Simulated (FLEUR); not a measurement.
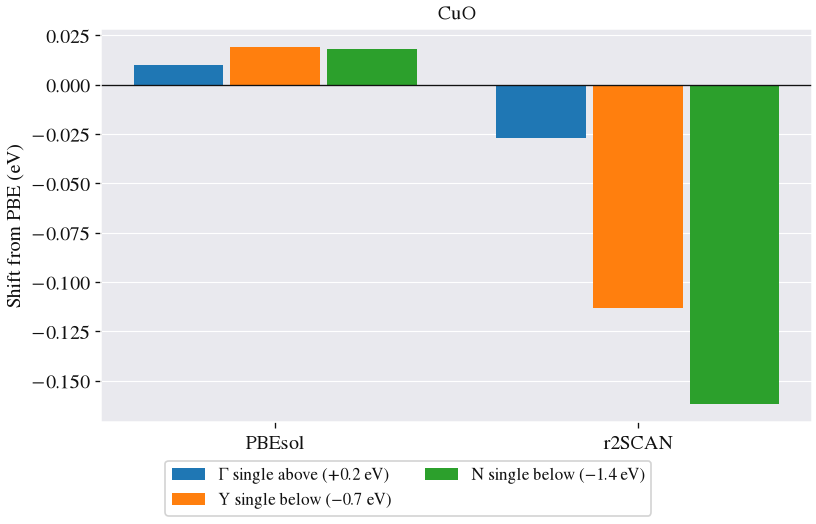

Levels near the Fermi level of CuO, space group C2/c (No. 15), 4 atoms in the primitive cell (a = 2.90 Å, b = 2.90 Å, c = 5.13 Å, α = 97.69°, β = 97.69°, γ = 72.31°), a metal, by three methods on one cell, as shifts from PBE. Each level is counted from the Fermi level of its run and named by k point, degeneracy (spin aside) and side; the legend gives its PBE energy. In reduced coordinates of the cell that was run, Y is (−0.5, −0.5, 0) and N is (−0.5, 0, 0).

> Which method departs most from PBE, and how?

r2SCAN: it moves Γ single above by −0.03 eV, Y single below by −0.11 eV and N single below by −0.16 eV. At these levels the other method stays within 0.02 eV of PBE.

| method | Γ single above (eV) | Y single below (eV) | N single below (eV) |
| --- | --- | --- | --- |
| PBE | 0.20 | −0.67 | −1.42 |
| PBEsol | 0.21 | −0.65 | −1.40 |
| r2SCAN | 0.18 | −0.78 | −1.58 |

Settings. PBE: all-electron, 10×10×5 k mesh, Fermi-Dirac smearing of 0.05 eV (FLEUR). PBEsol: all-electron, 10×10×5 k mesh, Fermi-Dirac smearing of 0.05 eV (FLEUR). r2SCAN: all-electron, 10×10×5 k mesh, Fermi-Dirac smearing of 0.05 eV (FLEUR MaX-R8.1 (later development tree)). No run carries moments or holds spin-orbit coupling.

The run has no spin polarisation, though such a crystal can be magnetic. Semilocal functionals often make such compounds metallic where correlation or magnetic order opens a gap, which also shifts bond lengths. The k mesh is thin for a metal, so its Fermi level is uncertain. r2SCAN: the meta-GGA is that of a development version, with a GGA for the radial functions and cores and without core tails. The Fermi levels are those of this mesh and smearing.

Wall time of the runs with 4 atoms in the input: PBEsol single point, 4.3 min on 4 MPI ranks of Arm Neoverse V1; r2SCAN band structure, 7.5 min on one thread of Arm Neoverse V2; PBE single point, 14 min on one thread of Arm Neoverse V1. Launch command of the longest: `inpgen -f crystal.txt -profile fastHighL; fleur_MPI`. The times give a sense of scale, and aren't a controlled comparison. The hosts were shared with other jobs.
